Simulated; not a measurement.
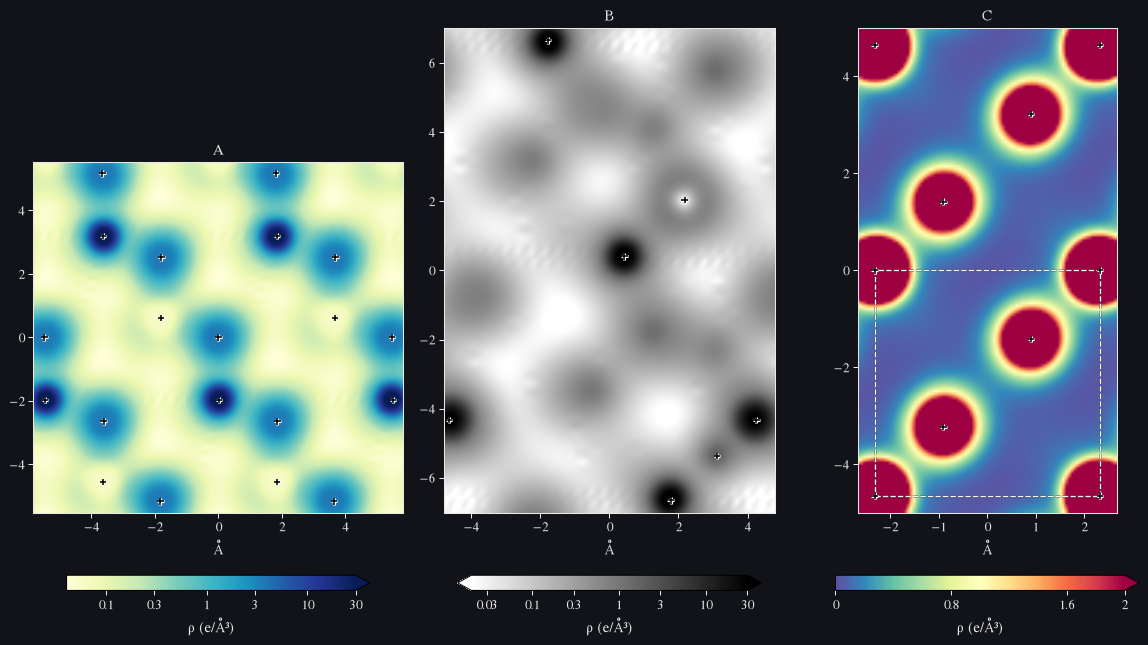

The valence electron density of 3 systems, each on a plane through atoms (crosses mark nuclei in the plane).

These are results of an electronic-structure code, DFT PBE, scalar-relativistic, plane waves, PAW, not measurements.

System 1: AlGaN$_{2}$, the (001) plane of the conventional cell. Space group P1; a generated structure, not necessarily the stable one.

System 2: TiO$_{2}$, the (001) plane of the conventional cell. Space group P4₂/mnm; a cell that goes back to a database of computed crystals (as listed there, or changed since), not necessarily the ambient phase; computed without spin polarisation.

System 3: Ga$_{14}$As$_{7}$P$_{7}$H (cell charge +1, with a compensating background) (cell with a defect), the (11̄0) plane of the calculation cell. 

```cif
data_structure
_symmetry_space_group_name_H-M 'P 1'
_symmetry_Int_Tables_number 1
_cell_length_a 8.8948
_cell_length_b 8.8948
_cell_length_c 8.8948
_cell_angle_alpha 72.510
_cell_angle_beta 72.510
_cell_angle_gamma 72.510
_cell_volume 622.84
loop_
_atom_site_label
_atom_site_type_symbol
_atom_site_fract_x
_atom_site_fract_y
_atom_site_fract_z
_atom_site_occupancy
Ga1 Ga 0.00399 0.99777 0.99181 1
Ga2 Ga 0.57737 0.14147 0.27474 1
Ga3 Ga 0.12086 0.25853 0.53546 1
Ga4 Ga 0.71754 0.42940 0.84362 1
Ga5 Ga 0.29187 0.56662 0.13190 1
Ga6 Ga 0.86057 0.71508 0.41840 1
Ga7 Ga 0.42927 0.85503 0.70618 1
Ga8 Ga 0.52070 0.50867 0.48669 1
Ga9 Ga 0.07239 0.65772 0.78522 1
Ga10 Ga 0.65160 0.78903 0.06588 1
Ga11 Ga 0.22370 0.92815 0.34867 1
Ga12 Ga 0.79070 0.07201 0.63787 1
Ga13 Ga 0.37095 0.20975 0.93460 1
Ga14 Ga 0.93451 0.36102 0.20497 1
P1 P 0.63322 0.62999 0.61608 1
P2 P 0.20180 0.77031 0.90669 1
P3 P 0.77392 0.91143 0.18833 1
P4 P 0.34820 0.04863 0.47074 1
P5 P 0.91110 0.19388 0.76270 1
P6 P 0.49230 0.33920 0.04723 1
P7 P 0.05638 0.48575 0.32548 1
As1 As 0.12963 0.12616 0.11736 1
As2 As 0.70305 0.26719 0.40300 1
As3 As 0.29565 0.43285 0.70943 1
As4 As 0.84341 0.55461 0.97227 1
As5 As 0.41723 0.69533 0.25772 1
As6 As 0.98888 0.84067 0.54396 1
As7 As 0.55800 0.98084 0.83144 1
H1 H 0.21775 0.35365 0.62802 1
```

> Match each panel to its system.

Panel A is system 1, AlGaN$_{2}$: the plane holds N, Al and Ga. Al–N (1.91 Å): the density is about 0.67 e/Å³ at the midpoint. Panel B is system 3, Ga$_{14}$As$_{7}$P$_{7}$H: the plane holds Ga, P, As and H. As–H (1.55 Å): ρ is about 1.2 e/Å³ halfway. Panel C is system 2, TiO$_{2}$: the plane holds Ti and O. Ti–O (2.00 Å): ρ is about 0.62 e/Å³ halfway.

Wall time of the runs: PBE single point (2 runs, 6 to 20 atoms), 4.6 to 12 s each; PBE relaxation (29 atoms), 2 min. They ran on 4 threads of Arm Neoverse V1 or Intel Xeon 6975P-C (Granite Rapids). Launch command of the longest: `dft run input.yaml --threads 4 --pin off --max-ram 10240MiB --backend cpu --events-out ev --progress --plain --runs-dir out`. The times give a sense of scale, and aren't a controlled comparison. The hosts were shared, and the program was a development build.
